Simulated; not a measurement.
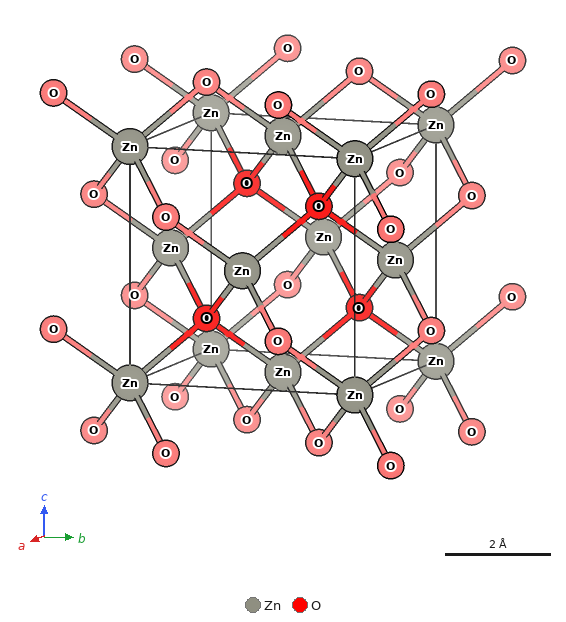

Fig. 1: The starting structure (ball-and-stick view of the cell 4 times as large as that of the calculation, set on its symmetry axes, seen slightly off an axis; neighbours outside the cell are drawn fainter). Near neighbours in the crystal (not all of them lie inside the picture): Zn has 4 O at 1.97 Å; O has 4 Zn at 1.97 Å.

# Geometry relaxation, with input and output: ZnO

ZnO (F-43m, 2 atoms in the cell), computed with DFT r2SCAN, scalar-relativistic, plane waves, PAW, no spin polarisation.

The structure was made by swapping elements on the sites of another compound; it need not be a known phase. It belongs to a series of runs on one base structure; here: Hg -> Zn, Te -> O on all its sites, cell and atoms relaxed.

## Log
```
Engine: dft, x86_64-unknown-linux-gnu
Pseudopotentials: kind: paw
Pseudopotential: Zn, paw, valence charge 12, recommended cutoff 500 eV (meta_gga), Zn.paw
Pseudopotential: O, paw, valence charge 6, recommended cutoff 500 eV (meta_gga), O.paw
Functional definition: r2SCAN
  parameter k0 = 0.174
  parameter k1 = 0.065
  parameter a1 = 4.9479
  exchange = r2scan_x(k0 = k0, k1 = k1, a1 = a1)
  correlation = r2scan_c
Crystal: 2 atoms, lattice volume = 23.602 Å³
Basis set: ecut = 500 eV, 609 PW (Γ), exchange–correlation on 96×96×96 points (64 copies of the dense FFT grid, shifted against one another)
Bands: 13, of which v1, the nominal top of the filled ones, is band 9 counted from 1 (8 counted from 0)
Symmetry: 24 space group operations
Space group: F-43m (ITA 216), of the structure as read, at distance tolerance 2.9e-5 Å
k-points: 47 of 1000 (time reversal used)
Non-local potential: Zn, projectors of the file, l = 0: 2, l = 1: 2, l = 2: 3, l = 3: 1
Non-local potential: O, projectors of the file, l = 0: 2, l = 1: 2, l = 2: 1
PAW form: soft (Blöchl's): semilocal exchange-correlation on the pseudo side does not see the compensation charge
PAW frozen core: Zn, regenerated for the run's functional (the file was generated under x = pbe(κ = 0.804, μ = 0.2195149727645171), c = pbe(β = 0.06672455060314922))
PAW frozen core: O, regenerated for the run's functional (the file was generated under x = pbe(κ = 0.804, μ = 0.2195149727645171), c = pbe(β = 0.06672455060314922))
PAW one-centre angular grid: Zn, 590 points (default); XC on 261 of its mesh's 2673 points in the sphere
PAW one-centre angular grid: O, 302 points (default); XC on 160 Gauss nodes
Initial density: superposition of atomic densities (neutral atoms: chi_scale 0, normalization atom), corrected by the library's trained network
Initial wavefunctions: pseudopotential atomic-orbital guess
Functional: x = r2scan, c = r2scan; τ floored in thin density (d = 2e-4 eV/Å³)
SCF iter   1: F=—  HF=-3894.897807 eV  |F-HF|=—  |Δ(HF+E_count)|=         —  Δρ=2.01e-2  dr2=4.71e-2  dr2_τ=5.02e-2  ethr=1.77e-3  ⟨swp⟩=5.2  Hψ=3414  notcnv=0
preconditioner: auto → none  [insulator: Δε(μ)=1.272 eV  Ē_g=16.445 eV  σ=0.020 eV  W_gap=1.00  n_scr=8 (ndim 8)  ℏωp=32.4 eV  f_vac=0.018  D(μ)=0.00/eV (n_scr^D=0)  ε∞_Penn≈4.9]
SCF iter   2: F=—  HF=-3894.910820 eV  |F-HF|=—  |Δ(HF+E_count)|=   1.30e-2  Δρ=4.27e-3  dr2=2.83e-3  dr2_τ=3.86e-4  ethr=2.61e-4  ⟨swp⟩=2.4  Hψ=1577  notcnv=0
SCF iter   3: F=—  HF=-3894.908646 eV  |F-HF|=—  |Δ(HF+E_count)|=   2.17e-3  Δρ=3.99e-3  dr2=1.34e-3  dr2_τ=8.48e-5  ethr=1.57e-5  ⟨swp⟩=2.1  Hψ=1178  notcnv=0
SCF iter   4: F=—  HF=-3894.908795 eV  |F-HF|=—  |Δ(HF+E_count)|=   1.48e-4  Δρ=1.65e-3  dr2=5.76e-4  dr2_τ=6.68e-5  ethr=7.44e-6  ⟨swp⟩=2.9  Hψ=1206  notcnv=0
SCF iter   5: F=—  HF=-3894.908667 eV  |F-HF|=—  |Δ(HF+E_count)|=   1.27e-4  Δρ=1.20e-4  dr2=3.36e-6  dr2_τ=5.86e-7  ethr=3.20e-6  ⟨swp⟩=2.3  Hψ=970  notcnv=0
SCF iter   6: F=—  HF=-3894.908668 eV  |F-HF|=—  |Δ(HF+E_count)|=   9.49e-7  Δρ=9.17e-5  dr2=1.57e-6  dr2_τ=1.15e-7  ethr=1.87e-8  ⟨swp⟩=2.0  Hψ=1029  notcnv=0
SCF iter   7: F=—  HF=-3894.908668 eV  |F-HF|=—  |Δ(HF+E_count)|=   2.20e-7  Δρ=4.54e-5  dr2=3.89e-7  dr2_τ=8.33e-9  ethr=8.73e-9  ⟨swp⟩=1.0  Hψ=611  notcnv=0
SCF iter   8: F=-3894.908668 eV  HF=-3894.908668 eV  |F-HF|=1.60e-8  |Δ(HF+E_count)|=   7.43e-8  Δρ=1.08e-5  dr2=2.21e-8  dr2_τ=4.68e-10  ethr=5.56e-10  ⟨swp⟩=4.4  Hψ=2281  notcnv=0
SCF 1 converged in 8 iterations: F = -3894.908668 eV  dr2 = 2.21e-8
  greatest PAW one-centre occupation: 0.987 electrons in one spin orbital (limit 2), on the Zn atom at site 0 (counted from 0), in its partial waves of l = 2
relax step   1: F+E_penalty+E_count = -3894.90866792 eV  Δ(F+E_penalty+E_count) = +0.000e0 eV  max|allowed force component| = 4.626e-17 eV/Å  Δτ_max = 0.0000 Å  P = -0.069 GPa  Ω = 23.602 Å³  (8 SCF iters, dr2 threshold 1.00e-7 eV, accepted)
Initial density: handed on by an earlier stage of this run
Initial wavefunctions: pseudopotential atomic-orbital guess (no wavefunctions were taken with the density)
iter 1 solved again at ethr=8.66e-8 eV; its pass at ethr=3.10e-3 eV (dr2=1.56e-5 eV) is discarded
SCF iter   1: F=—  HF=-3894.908668 eV  |F-HF|=—  |Δ(HF+E_count)|=         —  Δρ=1.07e-5  dr2=2.21e-8  dr2_τ=4.50e-10  ethr=8.66e-8  ⟨swp⟩=3.0  Hψ=5165  notcnv=0
preconditioner: auto → none  [insulator: Δε(μ)=1.128 eV  Ē_g=16.229 eV  σ=0.020 eV  W_gap=1.00  n_scr=8 (ndim 8)  ℏωp=32.4 eV  f_vac=0.021  D(μ)=0.00/eV (n_scr^D=0)  ε∞_Penn≈5.0]
SCF iter   2: F=—  HF=-3894.908668 eV  |F-HF|=—  |Δ(HF+E_count)|=   9.06e-8  Δρ=6.25e-6  dr2=6.22e-9  dr2_τ=1.48e-9  ethr=1.23e-10  ⟨swp⟩=2.0  Hψ=1034  notcnv=0
SCF iter   3: F=—  HF=-3894.908668 eV  |F-HF|=—  |Δ(HF+E_count)|=   1.51e-9  Δρ=1.45e-6  dr2=2.12e-10  dr2_τ=1.51e-11  ethr=3.45e-11  ⟨swp⟩=2.5  Hψ=932  notcnv=0
SCF iter   4: F=—  HF=-3894.908668 eV  |F-HF|=—  |Δ(HF+E_count)|=  1.36e-10  Δρ=8.76e-7  dr2=8.10e-11  dr2_τ=1.54e-12  ethr=1.00e-12  ⟨swp⟩=4.4  Hψ=2129  notcnv=0
SCF iter   5: F=-3894.908668 eV  HF=-3894.908668 eV  |F-HF|=9.09e-13  |Δ(HF+E_count)|=  2.96e-11  Δρ=6.03e-8  dr2=7.26e-13  dr2_τ=1.27e-13  ethr=1.00e-12  ⟨swp⟩=4.1  Hψ=2060  notcnv=0
SCF 2 converged in 5 iterations: F = -3894.908668 eV  dr2 = 7.26e-13
relax step   2: F+E_penalty+E_count = -3894.90866794 eV  Δ(F+E_penalty+E_count) = -1.139e-8 eV  max|allowed force component| = 5.320e-17 eV/Å  Δτ_max = 0.0000 Å  P = -0.068 GPa  Ω = 23.602 Å³  stress off target by 6.83e-2 GPa  SCF on the basis re-selected at this cell (its energy is not comparable with the rows above)  (5 SCF iters)
```

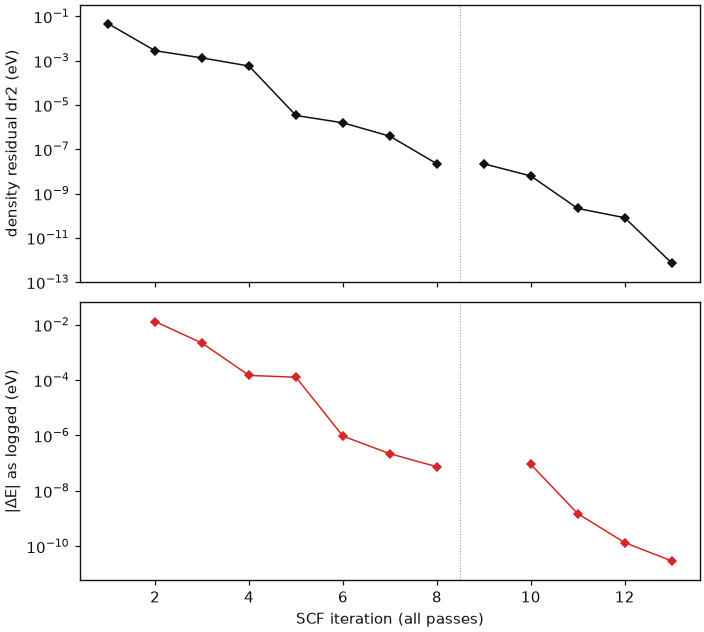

Fig. 2: Convergence of the self-consistent field: density residual dr2 and size of the energy change against the SCF iteration. The dotted lines part the SCF passes of the relaxation: geometry steps, rejected trials and re-solves on a re-selected basis. The passes take 8 and 5 iterations.

```
basis re-selected at this cell: Δ(F+E_penalty+E_count) = -1.139e-8 eV, ΔP = +0.000 GPa vs the last step (what re-selecting the basis moved, of the pressure what is left beyond the Pulay correction that the steps carried, after the strain that the cell walked since its last selection, with what the two solves' SCF thresholds leave and, on support functions, any second-order correction that the steps lacked; it is no measure of the basis error at this ecutwfc). This SCF's stress stands 6.83e-2 GPa from its target on what of the cell is left free (relax.cell.stress_tol is 1.00e-1 GPa) and its largest allowed force component is 5.32e-17 eV/Å (relax.f_tol is 1.00e-2 eV/Å): within both
SCF converged after 5 iterations
Free energy (F): -3894.908668 eV
Harris-Foulkes:  -3894.908668 eV  (|F-HF|=9.09e-13)
Internal energy: -3894.908668 eV  (E = F + TS)
E sigma→0 (E₀):  -3894.908668 eV
Fermi energy:    7.540100 eV
--- Per-component energies (eV) ---
  E_band       = 24.706241
  E_kinetic    = 306.342005
  E_local      = -1997.859697  (includes V_loc(G=0)·N_el)
  E_nonlocal   = 671.134763
  E_hartree    = 823.946573
  E_xc         = -196.387001
  E_vxc        = -157.895734  (∫ρ·V_xc dr)
  E_paw        = -2014.358435  (= ΣΔE_a)
  E_vpaw       = -454.488731  (= ΣTr[D̂ρ^β])
  E_aug_tail   = 0.000969  (compensation charges beyond the density's cutoff)
  E_vtau       = 9.579496  (kinetic-family band-sum trace: ∫τ·v_τ [+ j·A + Jᵃ·Aᵃ] dr)
  E_ewald      = -1487.513285
  E_core_change = -0.214560  (= ΣΔE_core)
  E_smearing   = -0.000000  (= −TS)
  E_closure    = 0.000000  (closes the sum)
  Σ components = -3894.908668   (vs F -3894.908668, Δ=0.00e0)
--- Forces (eV/Å), atoms counted from 1 ---
  atom   1  Zn     0.00000000    -0.00000000     0.00000000
  atom   2  O      0.00000000    -0.00000000    -0.00000000
  max |Σ_I F_I| component: 2.08e-16 eV/Å
--- Stress (GPa, compression-positive) ---
       -0.068253      -0.000000      -0.000000
       -0.000000      -0.068253       0.000000
       -0.000000       0.000000      -0.068253
  P = ⅓ Tr σ = -0.0683 GPa (-0.683 kbar)
--- Band table (eV; the first three rows and the last of 47) ---
  k-point 0: bands = ["-12.1437", "1.0702", "1.0702", "1.0702", "2.4570", "2.4570", "6.9759", "6.9759", "6.9759", "8.1040", "21.3503", "21.3503", "21.3503"]
  k-point 1: bands = ["-12.0828", "1.0216", "1.1023", "1.1023", "2.4522", "2.4522", "6.2791", "6.8996", "6.8996", "8.8726", "20.4625", "21.4404", "21.4404"]
  k-point 2: bands = ["-11.9202", "0.9342", "1.1824", "1.1824", "2.4495", "2.4495", "5.2221", "6.6985", "6.6985", "10.1092", "18.7998", "21.5282", "21.5282"]
  k-point 46: bands = ["-11.2625", "1.0249", "1.8742", "1.9087", "2.4731", "2.8767", "3.2763", "4.0024", "4.8094", "14.4597", "16.7967", "18.7359", "19.3856"]
--- Relaxed structure (1 steps of the walk, 1 accepted, 1 SCFs on fresh bases) ---
  F+E_penalty+E_count = -3894.90866794 eV   max|allowed force component| = 5.320e-17 eV/Å   (the final SCF, on the basis selected at the relaxed cell)
  cell:  # Å, volume = 23.6021 Å³
    - [0.0, 2.2767062891, 2.2767062891]
    - [2.2767062891, 0.0, 2.2767062891]
    - [2.2767062891, 2.2767062891, 0.0]
  atoms:
    - { symbol: Zn, position: [0.0, 0.0, 0.0] }
    - { symbol: O, position: [0.25, 0.25, 0.25] }
```

## Trajectory as extended XYZ (Å, eV, eV/Å), 2 frames, from step=1 to step=2
```
2
Lattice="0.0000 2.2767 2.2767 2.2767 0.0000 2.2767 2.2767 2.2767 0.0000" Properties=species:S:1:pos:R:3:forces:R:3 step=1 energy=-3894.90867 pressure_GPa=-0.07
Zn    0.0000    0.0000    0.0000    0.0000   0.0000   0.0000
O     1.1384    1.1384    1.1384    0.0000   0.0000   0.0000
2
Lattice="0.0000 2.2767 2.2767 2.2767 0.0000 2.2767 2.2767 2.2767 0.0000" Properties=species:S:1:pos:R:3:forces:R:3 step=2 energy=-3894.90867 pressure_GPa=-0.07
Zn    0.0000    0.0000    0.0000    0.0000   0.0000   0.0000
O     1.1384    1.1384    1.1384    0.0000   0.0000   0.0000
```

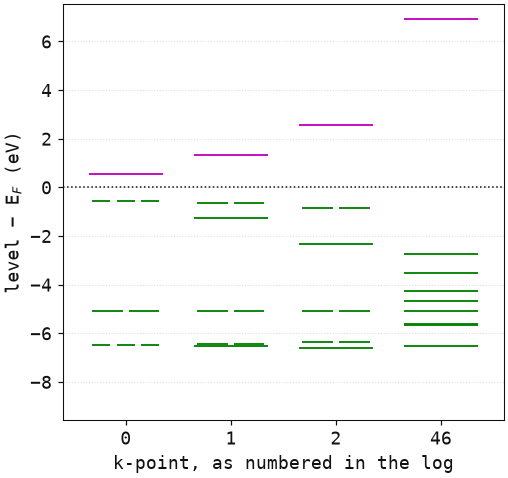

Fig. 3: Kohn–Sham levels near the Fermi level (dotted) at the few k-points that the log prints; levels within 0.02 eV of each other stand side by side. Among these points the highest filled and lowest empty levels are 1.13 eV apart, which is the gap on the mesh.

This output came from the following input.

## The input
```yaml
crystal:
  lattice:
    - [0.0, 2.2767062891, 2.2767062891]
    - [2.2767062891, 0.0, 2.2767062891]
    - [2.2767062891, 2.2767062891, 0.0]
  atoms:
    - { symbol: Zn, position: [0.0, 0.0, 0.0] }
    - { symbol: O, position: [0.25, 0.25, 0.25] }
basis:
  ecutwfc: 500
kpoints:
  mp_grid: { grid: [10, 10, 10] }
hamiltonian:
  xc: r2scan
scf:
  occupations: { method: gaussian, width: 0.02 }
output:
  forces: true
  stress: true
  eigenvalues: true
relax:
  adjacent_minimum: "off"
  f_tol: 0.01
  max_steps: 60
  cell: { stress_tol: 0.1 }
```

Launched with:
```bash
dft run input.yaml --threads 1 --pin off --max-ram 2560MiB --backend cpu --events-out ev --progress --plain --runs-dir out
```

## Results in brief

```csv
quantity,value
outcome,converged
space group (tolerance 0.01 Å),F-43m (216)
electrons treated,18
free energy,−3894.9087 eV
Fermi energy,7.540 eV
gap on the k-point mesh,1.13 eV
pressure,−0.07 GPa
final volume,23.60 Å³
largest force (length of the vector) at the end,under 0.001 eV/Å
final cell,"a = 3.220 Å, b = 3.220 Å, c = 3.220 Å, α = 60.00°, β = 60.00°, γ = 60.00°"
hardware,"1 thread of Intel Xeon @ 2.50GHz (Skylake/Cascade Lake), 189 GiB of memory available, shared host"
wall time,16 s
peak memory,0.4 GiB
```
